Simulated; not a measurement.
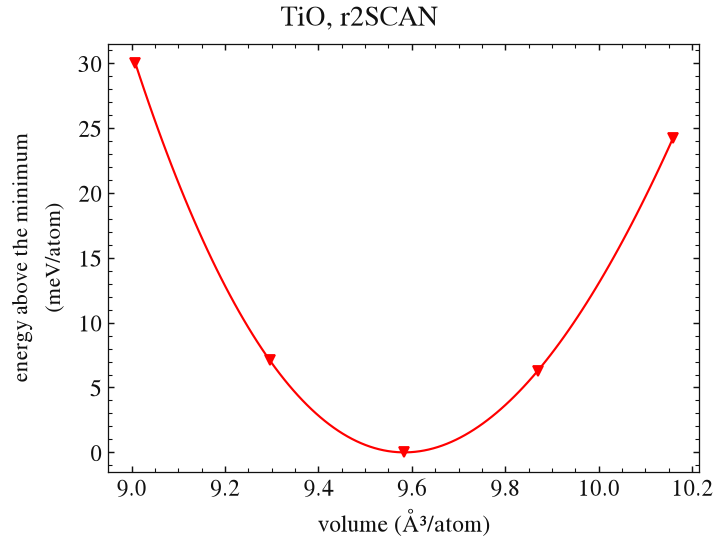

The plot gives the computed energy above the minimum against volume for TiO, space group P6_3/mmc (No. 194).

The given structure:
```
CELL_PARAMETERS angstrom
2.82633 0.00000 0.00000
-1.41317 2.44768 0.00000
0.00000 0.00000 5.54115
ATOMIC_POSITIONS crystal
Ti 0.33333 0.66667 0.25000
Ti 0.66667 0.33333 0.75000
O 0.00000 0.00000 0.00000
O 0.00000 0.00000 0.50000
```

How it was computed, with an electronic-structure code: third-order Birch-Murnaghan fit to density functional energies at scaled volumes of the given relaxed cell, shape and atoms relaxed at each volume (as far as symmetry leaves them free); energies count from the fitted minimum; plane waves with PAW datasets, Γ-centred k mesh. Level: r2SCAN, no spin polarisation.

- wave cutoff: 500 eV
- k mesh: 18×18×8
- occupations: Gaussian
- smearing width: 0.1 eV

From this curve and the settings, what does the calculation give for the pressure at the same points?

The pressure falls from 17.62 GPa at volume 9.008 Å³/atom to −12.81 GPa at 10.158 Å³/atom, and changes sign near 9.58 Å³/atom.

```csv
volume (Å³/atom),pressure (GPa)
9.008,17.62
9.296,8.11
9.583,0.00
9.871,-6.91
10.158,-12.81
```

Caveats: the gap is small or closes, and spin-orbit coupling could change it; no spin polarisation, a magnetic state may lie lower.

Wall times with 4 atoms in the input, where recorded: r2SCAN fixed-volume relaxation (4 runs), 2.3 to 4 min each; r2SCAN cell relaxation, 5.3 min. They ran on one thread of Intel Xeon at 2.5 GHz (Skylake/Cascade Lake). Each time covers all that its run computed. The hosts were shared, so the times are rough. The program was a development build.
